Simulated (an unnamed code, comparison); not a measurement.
System: Sc₃CoC₄, space group Immm (No. 71).

Method: density functional and related methods for the ideal system with static nuclei, beside a published experiment (unnamed code).

```tsv
setting	value
method	r2SCAN
wave cutoff	500 eV
k mesh	14x14x14
```

The measurement: powder X-ray diffraction, Le Bail fit; powder.

Describe the result: the comparison of calculated and measured values of the lattice constant. The cases: a; b; c.

The mean deviation, computed less measured, is −0.03 Å and the mean absolute deviation 0.06 Å. The largest miss is that of c: 11.92 computed against 11.99 Å measured. The values, computed (measured): a 3.43 (3.40); b 4.32 (4.37); c 11.92 (11.99).

| value | computed lattice constant (Å) | measured |
| --- | --- | --- |
| a | 3.43 | 3.40 |
| b | 4.32 | 4.37 |
| c | 11.92 | 11.99 |

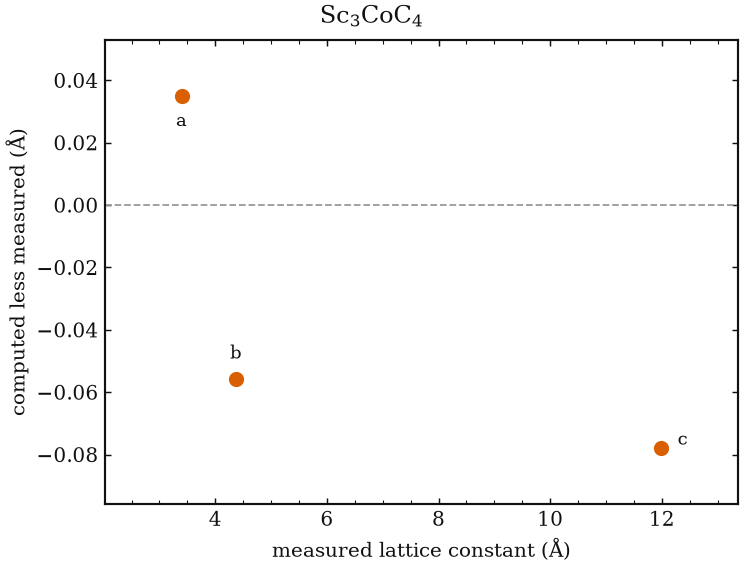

The deviations are plotted against the measured values.

Notes kept with the whole set of runs made for this paper; some concern runs or levels that aren't shown here:
- Warning in the output of PBE, cutoff lowered to 240 eV probe on 6×6×6, PBE, cutoff lowered to 240 eV prerelax on 8×8×8, PBE, cutoff lowered to 240 eV relax on 14×14×14, PBE, cutoff lowered to 240 eV tight on 14×14×14: Warning: basis.ecutwfc = 240 eV is below the records' recommended 420 eV, and the density's cutoff is lower with it unless basis.ecutrho_ratio is high enough to keep the records' density cutoff: compare with a run at a higher cutoff
- The levels marked 'coarse k mesh' or 'cutoff lowered' are unconverged on purpose, to show what the saving costs.
- The runs used are flagged as follows: the cutoff lies below the one recommended for the datasets (PBE, cutoff lowered to 240 eV probe on 6×6×6, PBE, cutoff lowered to 240 eV prerelax on 8×8×8, PBE, cutoff lowered to 240 eV relax on 14×14×14, PBE, cutoff lowered to 240 eV tight on 14×14×14).
- The levels differ in their occupations: smearing of 0.15 eV for PBE, coarse k mesh; smearing of 0.1 eV for PBE, cutoff lowered to 240 eV, LDA, PBE, PBE+D3(BJ), PBEsol, r2SCAN.

Wall-clock times with 8 atoms in the input, where recorded: PBE single point (3 runs), 3.9 to 5.8 s each on 1 to 2 threads; PBE cell relaxation (6 runs), 42 s to 29 min each on 1 to 2 threads; PBEsol cell relaxation, 6.1 min on 2 threads; LDA cell relaxation, 6.2 min on 2 threads; PBE+D3(BJ) cell relaxation, 6.2 min on 2 threads; r2SCAN cell relaxation, 11 min on 2 threads. They ran on various Arm Neoverse and Intel Xeon processors. This isn't a like-for-like benchmark. The hosts were shared with other jobs. The unnamed code was a development build.
